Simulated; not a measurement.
Consider GaCuSe2.

```
Ga Cu Se
1.0
     5.56984    0.00000    0.00000
     0.00000    5.56984    0.00000
     0.00000    0.00000   11.07308
Ga Cu Se
4 4 8
Cartesian
  2.7849 0.0000 2.7683
  0.0000 2.7849 8.3048
  0.0000 0.0000 5.5365
  2.7849 2.7849 0.0000
  0.0000 2.7849 2.7683
  2.7849 0.0000 8.3048
  0.0000 0.0000 0.0000
  2.7849 2.7849 5.5365
  1.3925 1.3470 9.6889
  4.1774 4.1319 4.1524
  1.3470 4.1774 1.3841
  4.1319 1.3925 6.9207
  4.2229 1.3925 1.3841
  1.4380 4.1774 6.9207
  1.3925 1.4380 4.1524
  4.1774 4.2229 9.6889
```

Space group I-42d; a cell that goes back to a database of computed crystals (as listed there, or changed since), not necessarily the ambient phase; started from the database structure prototype, which need not be the ambient phase; computed without spin polarisation.

The calculation used DFT, PBEsol, plane waves, PAW.

What can the converged valence pseudo-density and electron localisation function tell about the bonding?

Answer. Cu–Se (2.38 Å): ρ at the midpoint is about 0.5 e/Å³; the ELF is about 0.45 at the midpoint.
Ga–Se (2.43 Å): the density is about 0.52 e/Å³ at the midpoint; the ELF is about 0.70 at the midpoint.

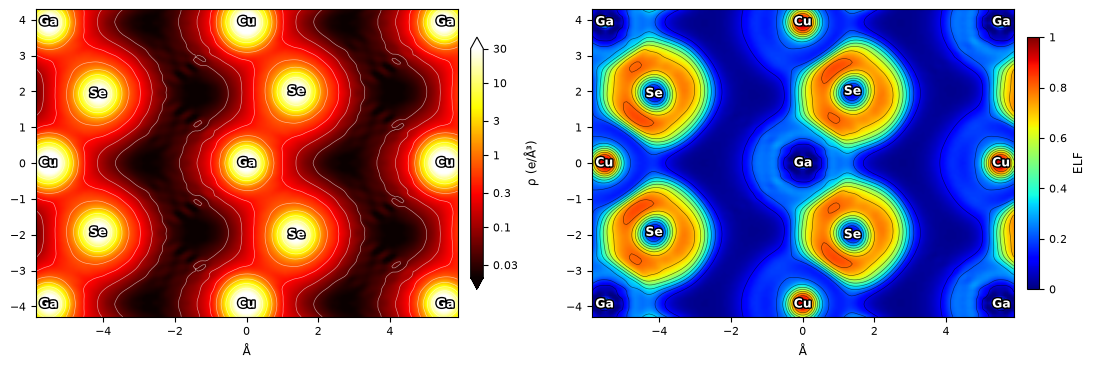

Computed valence pseudo-density and electron localisation function on the (110) plane of the conventional cell, in this order. 

In a PAW calculation such maps are meaningful between the atoms, not at the nuclei.

The PBEsol relaxation behind this (8 atoms in its input) took 56 s (wall time) on 4 threads of Arm Neoverse V1, with a peak memory of 0.8 GiB. The command was `dft run input.yaml --threads 4 --pin off --max-ram 4608MiB --backend cpu --events-out ev --progress --plain --runs-dir out`. The host was shared, so the time is rough. The program was a development build.
